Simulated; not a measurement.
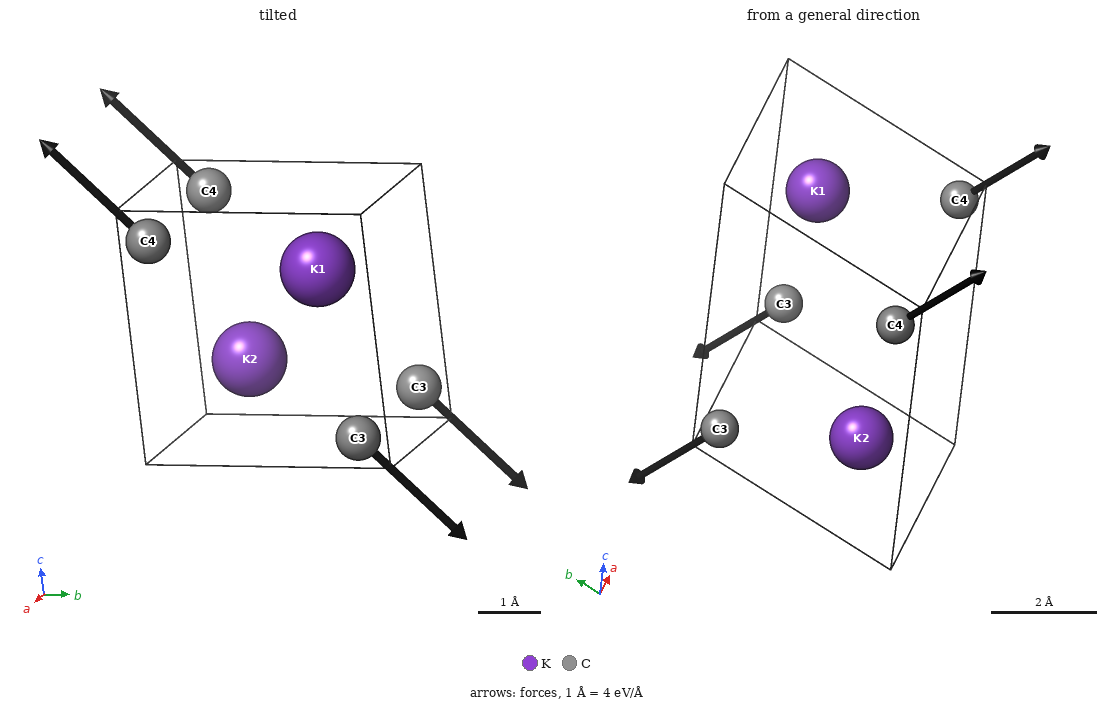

An orthographic spheres-only view of the structure, slightly off an axis and from a general direction. Atoms at the boundary of the cell (the run's own, in a reduced setting) (the box) are drawn once for each face, edge or corner they touch. The arrows are the computed forces on the atoms.

System: KC. Method used: unnamed code, DFT PBE, scalar-relativistic, plane waves, PAW. It ran with 420 eV cutoff, k-points about 0.30 Å⁻¹ apart, Gaussian smearing of 0.02 eV, no spin polarisation.

**Could this be the end point of a relaxation?**

No. The atoms still feel forces of up to about 8.3 eV/Å, far above a usual threshold of 0.01 to 0.03 eV/Å.

**Which atom has the biggest force on it?**

C3 and C4, about 8.3 eV/Å.

The model was built from a structure as deposited in the Crystallography Open Database, with elements exchanged, so it need not be a known form of the compound. The cell was then strained or its atoms displaced on purpose. It was run through an electronic-structure code as a DFT input.

Run time: the PBE single point behind this (4 atoms in its input) took 2.9 s of wall time on one thread (processor not recorded). The command was `dft run input.yaml --threads 1 --pin off --max-ram 1331MiB --backend cpu --events-out ev --progress --plain --runs-dir out`. The program was a development build.
